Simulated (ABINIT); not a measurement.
CoO: hubbard response calculation (part 1 of 3)

The run: hubbard response calculation of CoO (P1, 4 atoms in the cell). Method and program: Kohn-Sham DFT of a periodic cell, PBEsol, DFT+U, unnamed-code PAW PBE default generated set, frozen core, spin-polarised (ABINIT 10.8.3).

The structure derives from an entry of the Crystallography Open Database. Some settings of this run were made unusual or wrong on purpose.

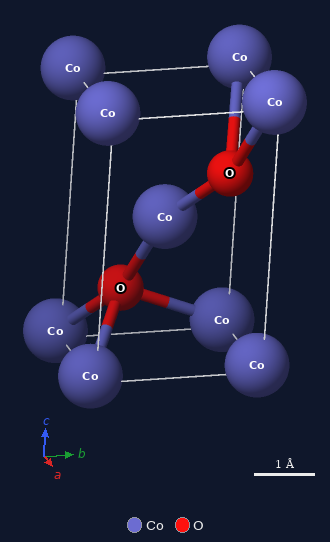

*The structure (ball-and-stick view of the cell of the calculation, seen slightly off an axis). An atom can appear more than once, as a periodic image.*

**The input**
```
# Datasets
ndtset 2

# Pseudopotentials
pp_dirpath "./"
pseudos "Co.GGA_PBE-dft.xml, O.GGA_PBE-dft.xml"

# Structure
acell 3*1.0
rprim
     0.0000000000    -4.0279512346    -4.0279512346
    -4.0279512346     0.0000000000    -4.0279512346
     4.0279512346     4.0279512346    -8.0559024693
ntypat 2
znucl 27 8
natom 4
typat 1 1 2 2
chkprim 0
chksymtnons 0
tolsym 1.0e-6
xred
   0.4963195000   0.4667780000   0.5273647200
   0.9963195000   0.9667780000   0.0273647200
   0.7536805000   0.7832220000   0.7226352800
   0.2536805000   0.2832220000   0.2226352800

# Plane-wave basis
ecut 14.0
pawecutdg 28.0
pawxcdev 0
pawovlp 30

# k points
kptopt 2
ngkpt 5 5 3
nshiftk 1
shiftk 0.0 0.0 0.0

# Exchange and correlation
ixc -116133

# Bands and occupations
nband 29
occopt 3
tsmear 0.05 eV

# Spin
nsppol 2
spinat
     0.0000000000     0.0000000000     2.0000000000
     0.0000000000     0.0000000000     2.0000000000
     0.0000000000     0.0000000000     0.0000000000
     0.0000000000     0.0000000000     0.0000000000
nsym 1

# DFT+U
usepawu 1
lpawu 2 -1
upawu 0.0 0.0 eV
jpawu 0.0 0.0 eV
dmatpuopt 3

# SCF cycle
nstep 50
tolvrs 0.001

# Output
prteig 0
prtebands 0
prtden 0
prtwf 0

# Linear response
irdwfk 1
macro_uj 1
pawujat 1
pawujv1 -0.1 eV
pawujv2 0.1 eV
```

**File gs.abi**
```
# Pseudopotentials
pp_dirpath "./"
pseudos "Co.GGA_PBE-dft.xml, O.GGA_PBE-dft.xml"

# Structure
acell 3*1.0
rprim
     0.0000000000    -4.0279512346    -4.0279512346
    -4.0279512346     0.0000000000    -4.0279512346
     4.0279512346     4.0279512346    -8.0559024693
ntypat 2
znucl 27 8
natom 4
typat 1 1 2 2
chkprim 0
chksymtnons 0
tolsym 1.0e-6
xred
   0.4963195000   0.4667780000   0.5273647200
   0.9963195000   0.9667780000   0.0273647200
   0.7536805000   0.7832220000   0.7226352800
   0.2536805000   0.2832220000   0.2226352800

# Plane-wave basis
ecut 14.0
pawecutdg 28.0
pawxcdev 0
pawovlp 30

# k points
kptopt 2
ngkpt 5 5 3
nshiftk 1
shiftk 0.0 0.0 0.0

# Exchange and correlation
ixc -116133

# Bands and occupations
nband 29
occopt 3
tsmear 0.05 eV

# Spin
nsppol 2
spinat
     0.0000000000     0.0000000000     2.0000000000
     0.0000000000     0.0000000000     2.0000000000
     0.0000000000     0.0000000000     0.0000000000
     0.0000000000     0.0000000000     0.0000000000
nsym 1

# DFT+U
usepawu 1
lpawu 2 -1
upawu 0.0 0.0 eV
jpawu 0.0 0.0 eV
dmatpuopt 3

# SCF cycle
nstep 120
tolvrs 1.0e-9

# Output
prteig 0
prtebands 0
prtden 0
```

Run as:
```bash
abinit gs.abi > log 2>&1
ln -s gso_WFK runi_DS1_WFK
ln -s gso_WFK runi_DS2_WFK
abinit run.abi > log 2>&1
lruj runo_DS1_LRUJ.nc runo_DS2_LRUJ.nc > lruj.log 2>&1
```

**Output**
```
.Version 10.8.3 of ABINIT
 DATASET    1 : space group P1 (#  1); Bravais aP (primitive triclinic)
================================================================================
 Values of the parameters that define the memory need for DATASET  1.
     intxc =       0    ionmov =       0      iscf =      17    lmnmax =      31
     lnmax =       9     mgfft =      36  mpssoang =       4    mqgrid =    3001
     natom =       4  nloc_mem =       2    nspden =       2   nspinor =       1
    nsppol =       2      nsym =       1    n1xccc =       1    ntypat =       2
    occopt =       3   xclevel =       2
       mpw =         660          nfft =       14400          nkpt =          38
 PAW method is used; the additional fine FFT grid is defined by:
   mgfftf=        48    nfftf =     43200
================================================================================
================================================================================

 DATASET    2 : space group P1 (#  1); Bravais aP (primitive triclinic)
================================================================================
 Values of the parameters that define the memory need for DATASET  2.
     intxc =       0    ionmov =       0      iscf =      17    lmnmax =      31
     lnmax =       9     mgfft =      36  mpssoang =       4    mqgrid =    3001
     natom =       4  nloc_mem =       2    nspden =       2   nspinor =       1
    nsppol =       2      nsym =       1    n1xccc =       1    ntypat =       2
    occopt =       3   xclevel =       2
       mpw =         660          nfft =       14400          nkpt =          38
 PAW method is used; the additional fine FFT grid is defined by:
   mgfftf=        48    nfftf =     43200
================================================================================
================================================================================

--------------------------------------------------------------------------------
------------- Echo of variables that govern the present computation ------------
--------------------------------------------------------------------------------
 -outvars: echo values of preprocessed input variables --------
            acell      1.0000000000E+00  1.0000000000E+00  1.0000000000E+00 Bohr
              amu      5.89332000E+01  1.59994000E+01
         atvshift1      -0.00367   -0.00367   -0.00367   -0.00367   -0.00367
                        -0.00367   -0.00367   -0.00367   -0.00367   -0.00367
                         0.00000    0.00000    0.00000    0.00000    0.00000
                         0.00000    0.00000    0.00000    0.00000    0.00000
                         0.00000    0.00000    0.00000    0.00000    0.00000
                         0.00000    0.00000    0.00000    0.00000    0.00000
                         0.00000    0.00000    0.00000    0.00000    0.00000
                         0.00000    0.00000    0.00000    0.00000    0.00000
         atvshift2       0.00367    0.00367    0.00367    0.00367    0.00367
                         0.00367    0.00367    0.00367    0.00367    0.00367
                         0.00000    0.00000    0.00000    0.00000    0.00000
                         0.00000    0.00000    0.00000    0.00000    0.00000
                         0.00000    0.00000    0.00000    0.00000    0.00000
                         0.00000    0.00000    0.00000    0.00000    0.00000
                         0.00000    0.00000    0.00000    0.00000    0.00000
                         0.00000    0.00000    0.00000    0.00000    0.00000
          chkprim           0
      chksymtnons           0
           diemix      4.50000000E-01
        dmatpuopt           3
             ecut      1.40000000E+01 Hartree
           irdwfk           1
              ixc     -116133
           jdtset        1    2
           kptopt           2
         kptrlatt        5    0    0      0    5    0      0    0    3
          kptrlen      2.84819163E+01
            lpawu           2      -1
         macro_uj        1
            natom           4
            nband          29
        natvshift        5
           ndtset           2
            ngfft          20      20      36
          ngfftdg          30      30      48
             nkpt          38
           nspden           2
           nsppol           2
            nstep          50
             nsym           1
           ntypat           2
           occopt           3
        pawecutdg      2.80000000E+01 Hartree
          pawovlp      3.0000000000E+01
           pawujv1    -3.6749322176E-03 Hartree
           pawujv2     3.6749322176E-03 Hartree
         pawxcdev           0
           prtden           0
        prtebands           0
           prteig           0
            prtwf           0
            rprim      0.0000000000E+00 -4.0279512346E+00 -4.0279512346E+00
                      -4.0279512346E+00  0.0000000000E+00 -4.0279512346E+00
                       4.0279512346E+00  4.0279512346E+00 -8.0559024693E+00
          spgroup           1
           spinat      0.0000000000E+00  0.0000000000E+00  2.0000000000E+00
                       0.0000000000E+00  0.0000000000E+00  2.0000000000E+00
                       0.0000000000E+00  0.0000000000E+00  0.0000000000E+00
                       0.0000000000E+00  0.0000000000E+00  0.0000000000E+00
           tolsym      1.00000000E-06
           tolvrs      1.00000000E-03
           tsmear      1.83746611E-03 Hartree
            typat      1  1  2  2
          usepawu           1
           useylm           1
           xangst      1.2914059359E-01  6.6172886384E-02 -4.3009981197E+00
                      -2.0023594049E+00 -2.0653271121E+00 -4.3009981197E+00
                      -1.2914059359E-01 -6.6172886384E-02 -6.3565018731E+00
                      -1.2914059359E-01 -6.6172886384E-02 -2.0935018760E+00
            xcart      2.4404035362E-01  1.2504863223E-01 -8.1277085142E+00
                      -3.7839108810E+00 -3.9029026024E+00 -8.1277085142E+00
                      -2.4404035362E-01 -1.2504863223E-01 -1.2012047659E+01
                      -2.4404035362E-01 -1.2504863223E-01 -3.9561451896E+00
             xred      4.9631950000E-01  4.6677800000E-01  5.2736472000E-01
                       9.9631950000E-01  9.6677800000E-01  2.7364720000E-02
                       7.5368050000E-01  7.8322200000E-01  7.2263528000E-01
                       2.5368050000E-01  2.8322200000E-01  2.2263528000E-01
            znucl       27.00000    8.00000

================================================================================

 chkinp: Checking input parameters for consistency, jdtset=   1.

 chkinp: Checking input parameters for consistency, jdtset=   2.

================================================================================
== DATASET  1 ==================================================================

--- !DatasetInfo
iteration_state: {dtset: 1, }
dimensions: {natom: 4, nkpt: 38, mband: 29, nsppol: 2, nspinor: 1, nspden: 2, mpw: 660, }
cutoff_energies: {ecut:  14.0, pawecutdg:  28.0, }
electrons: {nelect:   4.60000000E+01, charge:   0.00000000E+00, occopt:   3.00000000E+00, tsmear:   1.83746611E-03, }
meta: {optdriver: 0, ionmov: 0, optcell: 0, iscf: 17, paral_kgb: 0, }
...

 Real(R)+Recip(G) space primitive vectors, cartesian coordinates (Bohr,Bohr^-1):
 R(1)=  0.0000000 -4.0279512 -4.0279512  G(1)=  0.0620663 -0.1861989 -0.0620663
 R(2)= -4.0279512  0.0000000 -4.0279512  G(2)= -0.1861989  0.0620663 -0.0620663
 R(3)=  4.0279512  4.0279512 -8.0559025  G(3)=  0.0620663  0.0620663 -0.0620663
 Unit cell volume ucvol=  2.6140423E+02 bohr^3
 Angles (23,13,12)=  7.32213451E+01  7.32213451E+01  6.00000000E+01 degrees

 Coarse grid specifications (used for wave-functions):

 getcut: wavevector=  0.0000  0.0000  0.0000  ngfft=  20  20  36
         ecut(hartree)=     14.000   => boxcut(ratio)=   2.08450

 Fine grid specifications (used for densities):

 getcut: wavevector=  0.0000  0.0000  0.0000  ngfft=  30  30  48
         ecut(hartree)=     28.000   => boxcut(ratio)=   2.04238

--- Pseudopotential description ------------------------------------------------
- pspini: atom type   1  psp file is ./Co.GGA_PBE-dft.xml
 Pseudopotential format is: paw10
 basis_size (lnmax)=  9 (lmn_size= 31), orbitals=   0   0   0   1   1   2   2   2   3
 Spheres core radius: rc_sph= 2.62860904
 Shapefunction is NUMERIC type: directly read from atomic data file
 Radius for shape functions =  2.62860904
 Compensation charge density is not taken into account in XC energy/potential

- pspini: atom type   2  psp file is ./O.GGA_PBE-dft.xml
 Pseudopotential format is: paw10
 basis_size (lnmax)=  5 (lmn_size= 13), orbitals=   0   0   1   1   2
 Spheres core radius: rc_sph= 1.79523982
 Shapefunction is NUMERIC type: directly read from atomic data file
 Radius for shape functions =  1.79523982
 Compensation charge density is not taken into account in XC energy/potential

   2.43810048E+03                                ecore*ucvol(ha*bohr**3)
--------------------------------------------------------------------------------

-inwffil : will read wavefunctions from disk file runi_DS1_WFK

 ******************************************
 DFT+U Method used: FLL
 ******************************************

================================================================================

--- !BeginCycle
iteration_state: {dtset: 1, }
solver: {iscf: 17, nstep: 50, nline: 4, wfoptalg: 10, }
tolerances: {tolvrs: 1.00E-03, }
...

     iter   Etot(hartree)      deltaE(h)  residm     nres2   difmagsph maxmagsph
 ETOT  1  -324.75253565600    -3.248E+02 2.886E-06 1.040E+00 2.696E+00 2.696E+00
 ETOT  2  -324.78016421328    -2.763E-02 6.805E-04 5.178E+01 1.065E+00 3.467E+00
 ETOT  3  -324.75198943959     2.817E-02 3.383E-03 8.882E-02 8.838E-01 2.583E+00
 ETOT  4  -324.75225977937    -2.703E-04 1.099E-04 1.206E-03 3.988E-02 2.562E+00
 ETOT  5  -324.75225990022    -1.209E-07 1.711E-05 8.305E-03 1.327E-02 2.575E+00
 ETOT  6  -324.75225754895     2.351E-06 4.512E-06 3.949E-04 1.572E-02 2.559E+00

 At SCF step    6       nres2   =  3.95E-04 < tolvrs=  1.00E-03 =>converged.

 Cartesian components of stress tensor (hartree/bohr^3)
  sigma(1 1)= -2.07448154E-05  sigma(3 2)= -3.18227265E-05
  sigma(2 2)=  4.55257033E-04  sigma(3 1)= -7.22797221E-05
  sigma(3 3)=  5.26207570E-04  sigma(2 1)=  1.09418386E-04
```

The ABINIT run behind this (4 atoms in its input) took 13 min (wall time) on one thread of Arm Neoverse V1. The host was shared, so the time is rough.
